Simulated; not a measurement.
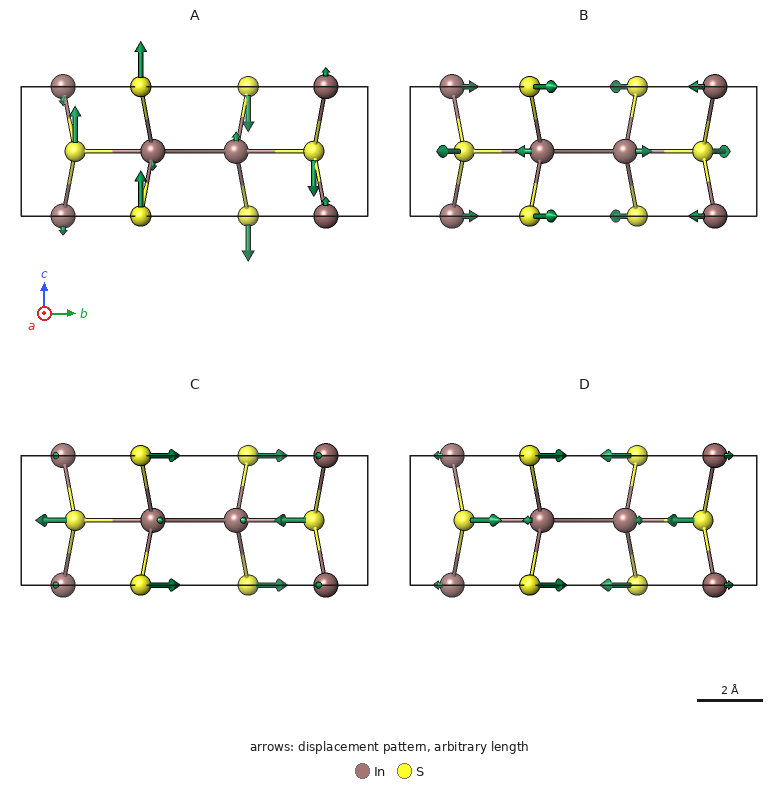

Four optical modes of crystalline InS at the zone centre, in no order. The green arrows give the relative displacements of the atoms. Style: ball-and-stick. Shown: the cell of the calculation, along the a axis.

These are results of DFT PBE, scalar-relativistic, plane waves, PAW, not measurements. (plane-wave cutoff 420 eV; k-point mesh 6 × 4 × 8; occupations gaussian; smearing width 0.05 eV; no spin polarisation)

Frequencies are those without the non-analytic (LO–TO) term.

### Rank the modes by frequency, softest first.

B (135 cm⁻¹), A (218 cm⁻¹), C (274 cm⁻¹), D (318 cm⁻¹). B, A_g: Atoms of one kind move against one another, with no net shift of any sublattice; the kinetic energy is shared as S 55 %, In 45 %. A, B₂g: All motion is along c; atoms of one kind move against one another, with no net shift of any sublattice; it stretches the In–S bonds (2.58 Å); the kinetic energy is shared as S 80 %, In 20 %. C, B₃u: It stretches the shortest In–S bonds (2.55 Å); the kinetic energy is shared as S 91 %, In 9 %. D, B₁g: Atoms of one kind move against one another, with no net shift of any sublattice; it stretches the shortest In–S bonds (2.55 Å); the kinetic energy is shared as S 79 %, In 21 %.

Timing: the PBE phonon run behind this needed 4.6 min on 2 threads of Arm Neoverse V1, with a peak memory of 1 GiB. Command: `dft run input.yaml --threads 2 --pin off --max-ram 5120MiB --backend cpu --events-out ev --progress --plain --runs-dir out`. The host was shared with other jobs. The program was a development build.
